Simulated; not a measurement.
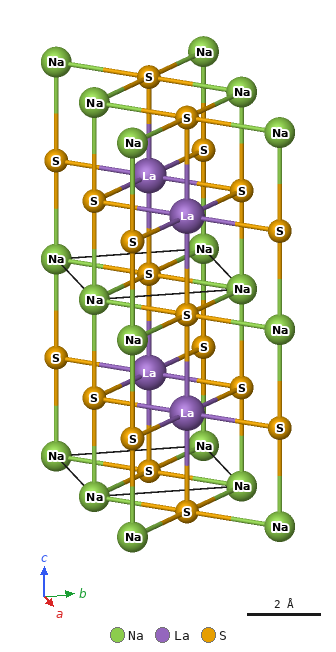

Reference structure: a crystal of NaLaS2 (built on the database structure type) at its r2SCAN-relaxed geometry. Style: ball-and-stick. Shown: the cell of the calculation, repeated 2 × 1 × 2 with one cell outlined, slightly off an axis.

Level of theory: DFT, r2SCAN, plane waves, PAW. (plane-wave cutoff 500 eV; k-point mesh 6 × 6 × 4; occupations fixed; no spin polarisation)

The variant: The cell is strained by +2.6 % along c and none across it (volume +2.6 %). The atoms were relaxed with r2SCAN under that strain, and this is a single point on that geometry.

The input:
```yaml
crystal:
  lattice:
    - [4.1964627213, 0.0, 0.0]
    - [0.0, 4.1964627213, 0.0]
    - [0.0, 0.0, 5.7983079229]
  atoms:
    - { symbol: Na, position: [0.0, 0.0, 0.0] }
    - { symbol: La, position: [0.5, 0.5, 0.5] }
    - { symbol: S, position: [0.0, 0.0, 0.5] }
    - { symbol: S, position: [0.5, 0.5, 0.0] }
kpoints:
  mp_grid: { grid: [6, 6, 4] }
  band_path:
    path:
      - [0.0, 0.0, 0.0]
      - [0.0, 0.5, 0.0]
      - [0.5, 0.5, 0.0]
      - [0.0, 0.0, 0.5]
      - [0.0, 0.5, 0.5]
      - [0.5, 0.5, 0.5]
    npoints: 1
hamiltonian:
  xc: r2scan
scf:
  occupations: { method: fixed }
  n_extra_bands: 5
output:
  forces: true
  stress: true
  eigenvalues: true
```

Run as
```bash
dft run input.yaml --threads 4 --pin off --max-ram 4608MiB --backend cpu --events-out ev --progress --plain --runs-dir out
```

> What is the effect?

Among the bonded contacts that change: Na–S 2.827 → 2.899 Å, La–S 2.827 → 2.899 Å. The space group stays P4/mmm (No. 123). Energy change: +8.7 meV per atom. The pressure goes from 0.0 to −1.7 GPa. The principal stresses (compression positive) are −4.2 GPa along c and −0.5 GPa across it. All forces vanish by symmetry.

Drawn alike, the variant:

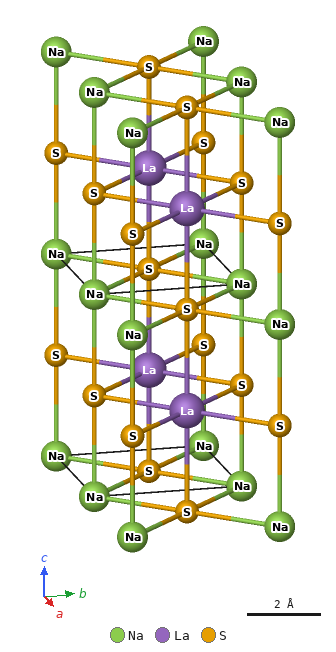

Of two timed runs behind this (r2SCAN single point; inputs of 4 atoms), the shorter took 3.8 s of wall time and the longer 4.2 s, on 4 threads of Arm Neoverse V1. The hosts were shared, and the program was a development build.
